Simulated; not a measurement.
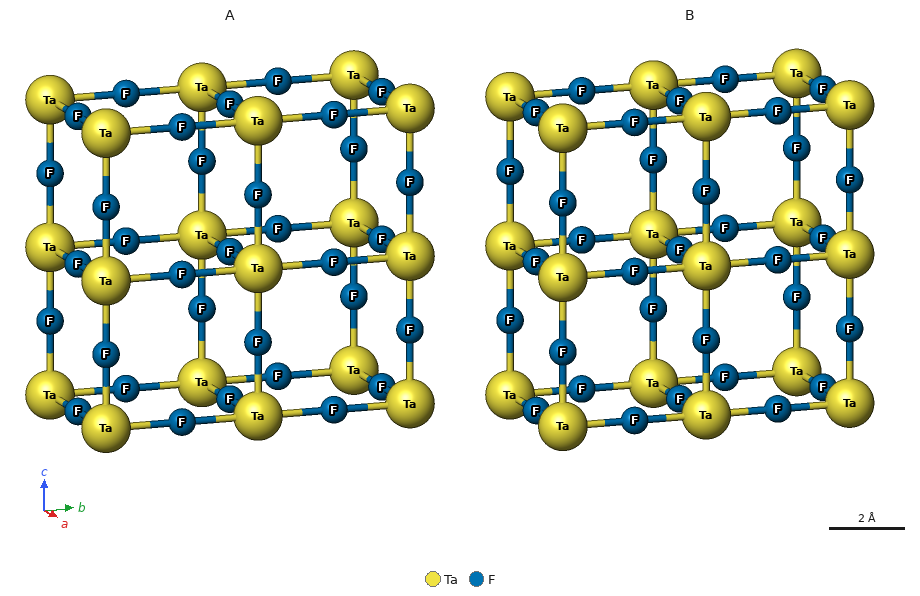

Two geometries of a crystal of TaF$_{3}$ (set up in Pm-3m): one is the relaxed structure, the other was perturbed away from it. The picture is a ball-and-stick view of the cell of the calculation, repeated 1 × 2 × 2 with one cell outlined, seen slightly off an axis.

Method: DFT PBEsol, scalar-relativistic, plane waves, PAW. Set-up: plane-wave cutoff 420 eV; k-point mesh 14 × 14 × 14; occupations gaussian; smearing width 0.1 eV; no spin polarisation.

### Which is the distorted one, and what does the distortion cost?

Structure A is the perturbed one. Biaxial strain in the a–b plane, +6.0 %, is applied. The c axis and the atoms are relaxed. It costs 97.4 meV per atom. Pressure: 0.0 GPa before, −8.7 GPa after. The principal stresses (compression positive) are 0.0 GPa along c and −13.0 GPa across it. The drawn cell changes as follows: a = b 4.076 → 4.320 Å (+6.0 %), c 4.076 → 4.035 Å (−1.0 %); the volume changes by +11.2 %. No atom moves by more than 0.005 Å relative to the cell. Near-neighbour distances before and after: F–Ta 2.038 → 2.017 to 2.160 Å. The space group (tolerance 0.01 Å) goes from Pm-3m (No. 221) to P4/mmm (No. 123).

Wall times with 4 atoms in the input, where recorded: PBEsol single point, 9.4 s on one thread of Arm Neoverse V1; PBEsol cell relaxation, 2 min on one thread of Intel Xeon Platinum 8488C (Sapphire Rapids). Each time covers all that its run computed. The hosts were shared, so the times are rough. The program was a development build.
